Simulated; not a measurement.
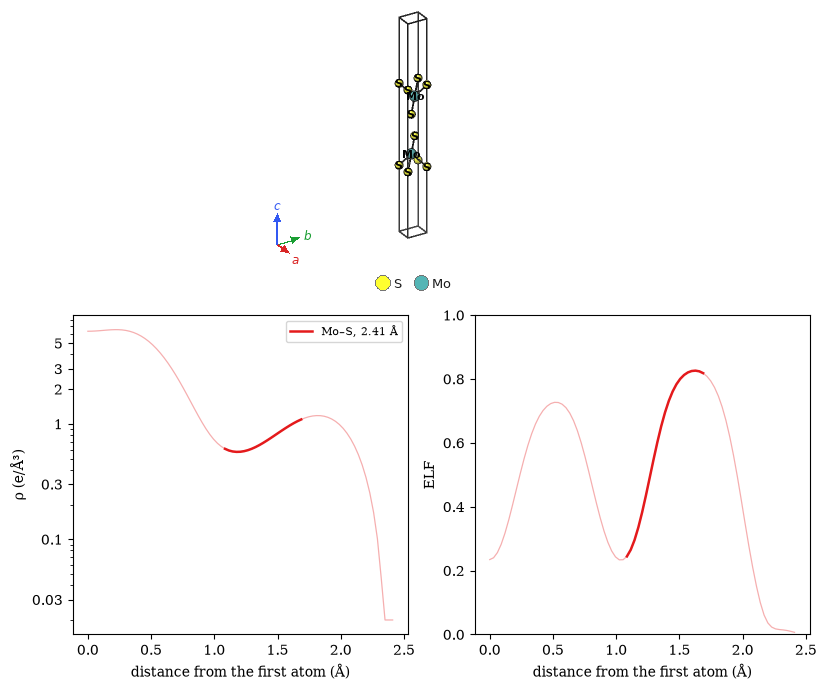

Figure. MoS2 (slab). Valence electron density and ELF along straight lines between neighbouring atoms. Thin, pale parts lie inside the atomic spheres. The structure is drawn too.

Computed without spin polarisation.

Level of theory: DFT PBEsol, scalar-relativistic, plane waves, PAW.

The density is the valence pseudo-density of a PAW calculation; it isn't the true density close to the nuclei.

Question: What can be read from the curves?

Answer: Mo–S (2.41 Å): the density is about 0.57 e/Å³ at the midpoint; the ELF peaks at about 0.85 in the valence shell of S, 0.8 Å from its nucleus, and is about 0.40 at the midpoint.

Run time: the PBEsol single point behind this needed 15 s on one thread of Intel Xeon Platinum 8259CL (Skylake/Cascade Lake). Shared host; development build.
